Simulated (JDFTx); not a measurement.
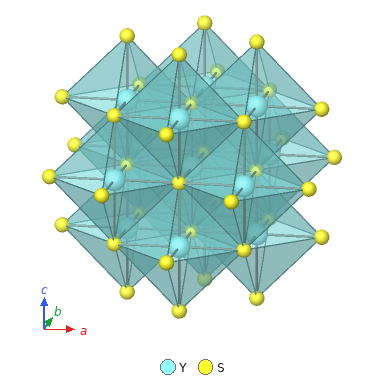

System: YS, space group Fm-3m (No. 225). The picture shows the conventional cell.

The given structure:
```xyz
2
Lattice="0.0000 2.7437 2.7437 2.7437 0.0000 2.7437 2.7437 2.7437 0.0000" Properties=species:S:1:pos:R:3 pbc="T T T"
Y     2.7437    2.7437    2.7437
S     0.0000    0.0000    0.0000
```

How it was computed, with JDFTx 1.7.0 (patched build): plane-wave DFT, no spin polarisation; energies at scaled volumes of the given cell, shape and fractions fixed, counted from the fit's minimum, third-order Birch-Murnaghan fit. Level: PBE.

k mesh 8×8×8; occupations Fermi–Dirac; smearing width 0.05 eV; potentials PseudoDojo SR PBE 0.5 standard; wave cutoff 979.6 eV; density cutoff 7837 eV.

Describe the result: the energy against volume. The volume takes the values 19.41, 19.83, 20.24, 20.65, 21.07, 21.48, 21.89 Å³/atom.

A third-order Birch–Murnaghan fit gives V0 = 21.16 Å³/atom, B0 = 93.7 GPa and B′ = 4.3. The energy is 49.07 meV/atom at volume 19.41 Å³/atom and 6.98 meV/atom at 21.89 Å³/atom; the lowest computed point is at volume 21.07 Å³/atom (0.12 meV/atom).

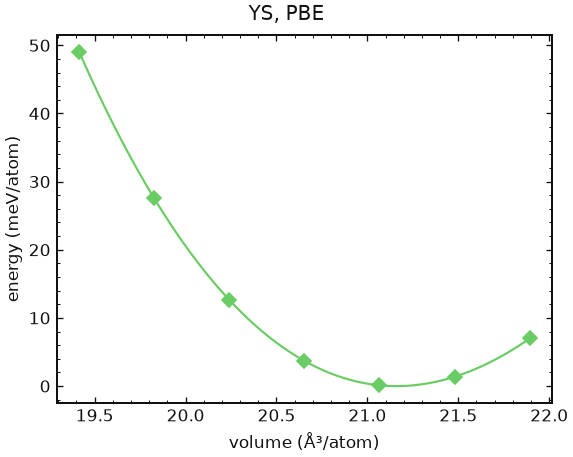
